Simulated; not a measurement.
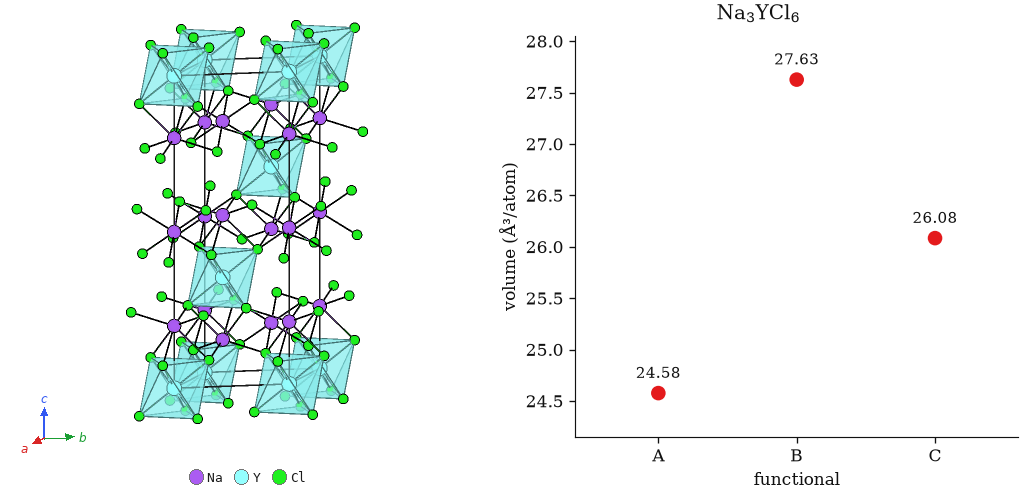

The picture above shows the volume by functional for Na₃YCl₆, space group R-3 (No. 148). The labels are replaced by letters. In alphabetical order the cases are: LDA; PBE; PBE+D3(BJ). The conventional cell is drawn beside the plot.

Structure:
```
CELL_PARAMETERS angstrom
3.51179 2.02753 6.19385
-3.51179 2.02753 6.19385
0.00000 -4.05507 6.19385
ATOMIC_POSITIONS crystal
Na 0.80075 0.80075 0.80075
Na 0.50000 0.50000 0.50000
Na 0.19925 0.19925 0.19925
Y 0.00000 0.00000 0.00000
Cl 0.22196 0.62731 0.89065
Cl 0.89065 0.22196 0.62731
Cl 0.62731 0.89065 0.22196
Cl 0.37269 0.10935 0.77804
Cl 0.10935 0.77804 0.37269
Cl 0.77804 0.37269 0.10935
```

Calculation: volume and cell lengths of one structure relaxed by several density functionals; plane waves with PAW datasets, Γ-centred k mesh. All runs: no spin polarisation.

| setting | value |
| --- | --- |
| occupations | Gaussian |
| smearing width | 0.02 eV |

The space group named is that of the starting cell.

Q: Which letter stands for which functional?

A: A: LDA (24.6 Å³/atom); B: PBE (27.6 Å³/atom); C: PBE+D3(BJ) (26.1 Å³/atom).

Wall time of the runs with 10 atoms in the input, where recorded: PBE+D3(BJ) cell relaxation, 64 s; PBE cell relaxation, 82 s; LDA cell relaxation, 99 s. They ran on 2 threads of Arm Neoverse V2. Each time covers all that its run computed. The hosts were shared, so the times are rough. The program was a development build.
